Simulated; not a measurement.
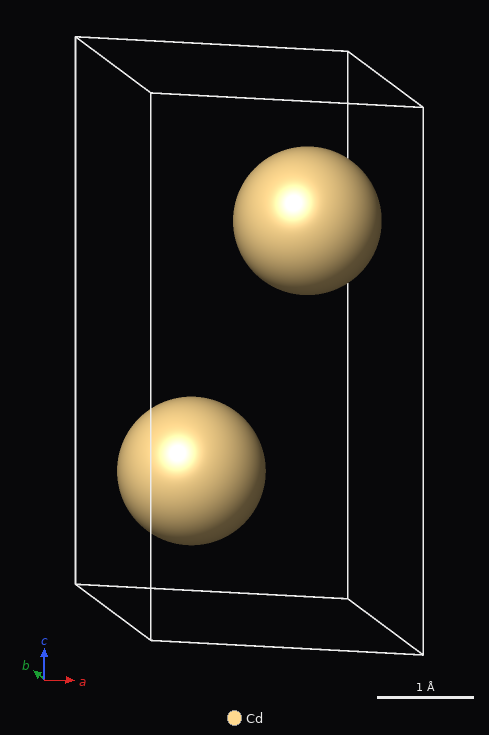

View slightly off an axis, drawn as a spheres-only model. Thin lines show the conventional unit cell, with boundary atoms drawn in all their periodic places.

- The element is cadmium.
- Symmetry: P6_3/mmc (No. 194), primitive hexagonal lattice.
- The cell holds two atoms.
- Each Cd has six Cd at about 3.0 Å.

The cell started as a structure listed in the Materials Project. Earlier steps of the study may have refined or changed the cell and positions. A calculation with the program used it as input.

The run behind this (2 atoms in its input) took 14 s of wall time on one thread of Arm Neoverse V1, with a peak memory of 0.4 GiB. The host was shared, so the time is rough. The program was a development build.
